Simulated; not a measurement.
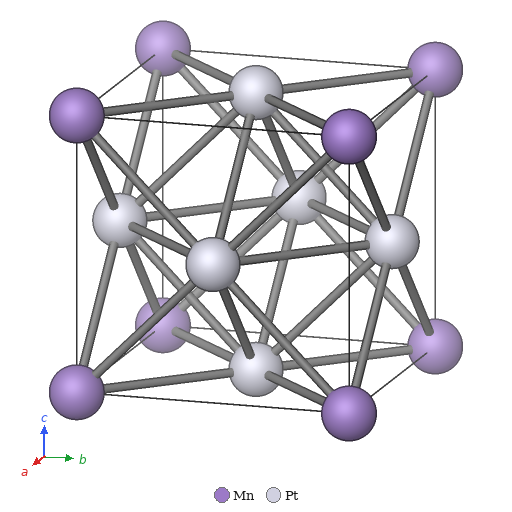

System: MnPt₃, space group Pm-3m (No. 221). The picture shows the cell.

Structure:
```yaml
crystal:
  lattice:
    - [3.89700, 0.00000, 0.00000]
    - [0.00000, 3.89700, 0.00000]
    - [0.00000, 0.00000, 3.89700]
  atoms:
    - { symbol: Mn, position: [0.00000, 0.00000, 0.00000] }
    - { symbol: Pt, position: [0.00000, 0.50000, 0.50000] }
    - { symbol: Pt, position: [0.50000, 0.00000, 0.50000] }
    - { symbol: Pt, position: [0.50000, 0.50000, 0.00000] }
```

One of the inputs:
```
crystal:
  lattice:
    - [3.897, 0.0, 0.0]
    - [0.0, 3.897, 0.0]
    - [0.0, 0.0, 3.897]
  atoms:
    - { symbol: Mn, position: [0.0, 0.0, 0.0], spin: 4.0 }
    - { symbol: Pt, position: [0.0, 0.5, 0.5] }
    - { symbol: Pt, position: [0.5, 0.0, 0.5] }
    - { symbol: Pt, position: [0.5, 0.5, 0.0] }
basis:
  ecutwfc: 420
kpoints:
  mp_grid: { grid: [12, 12, 12] }
hamiltonian:
  xc: pbesol
scf:
  occupations: { method: gaussian, width: 0.1 }
  lower_state_search: "off"
output:
  forces: true
  stress: true
  eigenvalues: true
  populations: true
magnetization:
  spin_polarized: true
relax:
  adjacent_minimum: "off"
  f_tol: 0.01
  max_steps: 60
  cell: { stress_tol: 0.05 }
```

Launched with:
```bash
dft run input.yaml --threads 1 --pin off --max-ram 2560MiB --backend cpu --events-out ev --progress --plain --runs-dir out
```

Calculation: several magnetic starts of one crystal ranked with cell and atoms relaxed in each order, signs over the magnetic atoms (u up, d down), a propagation vector with a half doubling the cell with reversed moments; plane-wave DFT of a periodic cell. Level: PBEsol.

```tsv
setting	value
cell charge	0 e
exact exchange fraction	0
potentials	PAW default
wave cutoff	420 eV
k mesh	12x12x12
occupation rule	Gaussian
occupation width	0.1 eV
```

The k mesh is that of the cell as given; doubled cells use half as many points along the doubled vectors; key: 1 = non-magnetic; 2 = ferromagnetic; 3 = antiferromagnetic doubled q=(0 1/2 1/2).

Predict the energy above the lowest of each magnetic start.

Among these starts the lowest is no. 2; the next, no. 3, is 8 meV/atom higher.

```csv
magnetic start,energy above the lowest (meV/atom),largest site moment (μB),final order
no. 1,317,0.000,non-magnetic
no. 2,0,3.701,ferromagnetic
no. 3,8,3.648,antiferromagnetic
```

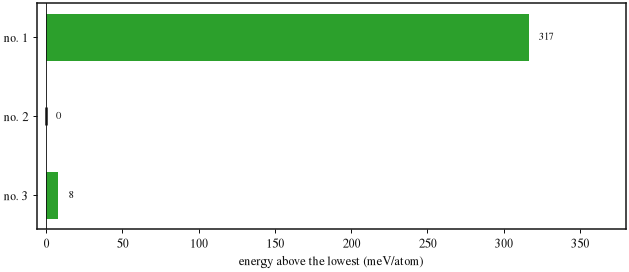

Timing: 3 timed runs behind this (PBEsol cell relaxation; inputs of 4 to 8 atoms) took 76 s to 9.4 min of wall time each, on one thread of Arm Neoverse V1. The hosts were shared, so the times are rough. The program was a development build.
